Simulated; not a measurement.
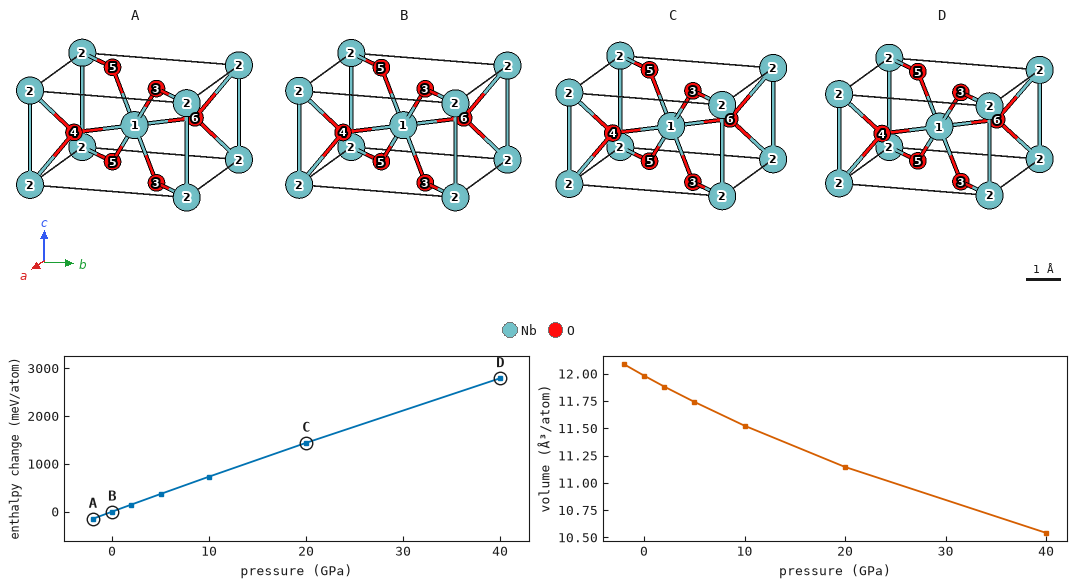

Members of a series of calculations on solid NbO2 (set up in P4_2/mnm), marked on the first curve. Style: ball-and-stick. Shown: the cell of the calculation, slightly off an axis.

All numbers below come from DFT PBE, scalar-relativistic, plane waves, PAW. Set-up: plane-wave cutoff 420 eV; k-point mesh 8 × 8 × 12; occupations gaussian; smearing width 0.1 eV; no spin polarisation.

Question: Describe the series.

Answer: The structure is relaxed at several pressures. A (pressure −2.0 GPa): enthalpy change −150 meV/atom, volume 12.09 Å³ per atom. B (pressure 0.0 GPa): enthalpy change 0.0 meV/atom, volume 11.98 Å³ per atom. C (pressure 20.0 GPa): enthalpy change 1440 meV/atom, volume 11.15 Å³ per atom. D (pressure 40.0 GPa): enthalpy change 2792 meV/atom, volume 10.54 Å³ per atom. The rest compares A with D. Cell: a = b 4.976 → 4.778 Å (−4.0 %), c 2.929 → 2.770 Å (−5.4 %). Volume −12.8 %. Near-neighbour distances before and after: Nb–Nb 2.929 → 2.770 Å, Nb–O 2.038 → 1.929 Å, Nb–O 2.083 → 2.005 Å.

Run times: 7 of the runs behind this (inputs of 6 atoms) took 44 to 87 s of wall time each (median 56 s), on one thread of Intel Xeon Platinum 8259CL (Skylake/Cascade Lake). For example: PBE cell relaxation, 87 s. The hosts were shared, and the program was a development build.
